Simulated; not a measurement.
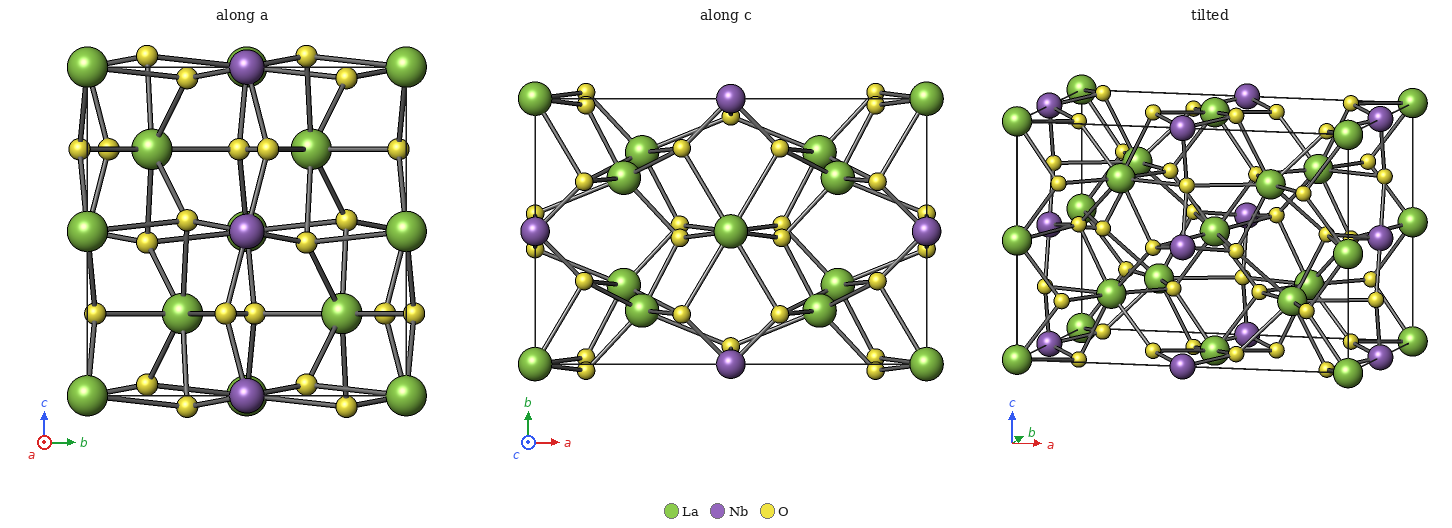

The figure gives a ball-and-stick picture of the atoms, viewed along the a axis, along the c axis and slightly off an axis. The edges of the conventional unit cell are marked. Cell: a = 11.179 Å, b = 7.579 Å, c = 7.813 Å, α = 90.00°, β = 90.00°, γ = 90.00°.

What structure is drawn here?

The formula is La3NbO7. Space group: Cmcm (No. 63). Lattice: base-centred orthorhombic. Counting shared atoms by their share gives 12 La, 4 Nb, 28 O, or 44 atoms. Each Nb has six O in an octahedral arrangement at about 2.0 Å. La takes two kinds of site: 8g with seven O at about 2.3 to 2.7 Å; 4a with eight O in a distorted cubic arrangement at about 2.4 to 2.8 Å. O takes three kinds of site: 4c with two La and two Nb (about 2.7 Å to La, 2.0 Å to Nb); 8g with four La in a tetrahedral arrangement at about 2.3 to 2.4 Å; 16h with three La and one Nb (about 2.5 to 2.8 Å to La, 2.0 Å to Nb). The bonds build a three-dimensional framework.

The model was built from a structure listed in the Materials Project. Earlier steps of the study may have refined or changed the cell and positions. A calculation with the program used it as input.

The run behind this (22 atoms in its input) took 2.1 min of wall time on one thread of Arm Neoverse V1. Launch command: `dft run input.yaml --threads 1 --pin off --max-ram 2560MiB --backend cpu --events-out ev --progress --plain --runs-dir out`. The host was shared, so the time is rough. The program was a development build.
